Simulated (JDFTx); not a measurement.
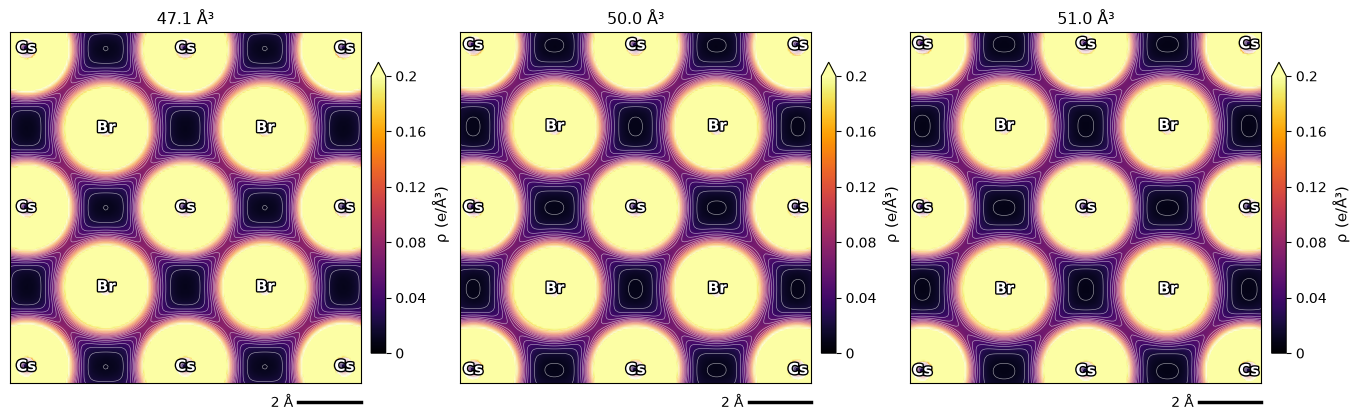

CsBr. The valence pseudo-density of cells scaled evenly to different volumes (given per atom above each panel), on the (110) plane of each (indices in the axes of the cell below), at one length scale and on one colour scale.

A structure from a database of computed crystals, not necessarily the ambient phase.

Level of theory: JDFTx, Kohn-Sham DFT of a periodic cell, PBE, PseudoDojo-SR-PBE-0.5-standard.

The density is the valence pseudo-density of a pseudopotential calculation; it isn't the true density close to the nuclei.

The largest cell:

```
Cs Br
1.0
     0.00000    3.73284    3.73284
     3.73284    0.00000    3.73284
     3.73284    3.73284    0.00000
Cs Br
1 1
Cartesian
  0.0000 0.0000 0.0000
  3.7328 3.7328 3.7328
```

| volume (Å³/atom) | Cs–Br contact in the plane (Å) | ρ at its midpoint (e/Å³) | pressure (GPa) | gap on the mesh (eV) | 
| --- | --- | --- | --- | --- |
| 47.11 | 3.612 | 0.075 | 0.8 | 4.44 | 
| 48.09 | 3.636 | ? | ? | ? | 
| 50.05 | 3.685 | 0.066 | 0.1 | 4.29 | 
| 51.03 | 3.709 | 0.063 | −0.1 | 4.24 | 
| 52.01 | 3.733 | 0.060 | −0.3 | 4.20 | 

**What values belong in the row with question marks?**

Over the known rows ln ρ falls by 1.83 per Å of Cs–Br distance (a least-squares line), which gives 0.072 e/Å³ at 3.636 Å; the calculation gives 0.072 e/Å³. For the pressure, a straight line in volume between the neighbouring rows gives 0.6 GPa; the calculation gives 0.5. For the gap on the mesh, a straight line in volume between the neighbouring rows gives 4.39 eV; the calculation gives 4.39.

Timing: 5 timed runs behind this (PBE equation of state; inputs of 2 atoms) took 69 to 72 s of wall time each (median 70 s), on one thread of Arm Neoverse V2. Launch command: `jdftx -c 1 -i CsBr.in -o CsBr.out`. The hosts were shared with other jobs.
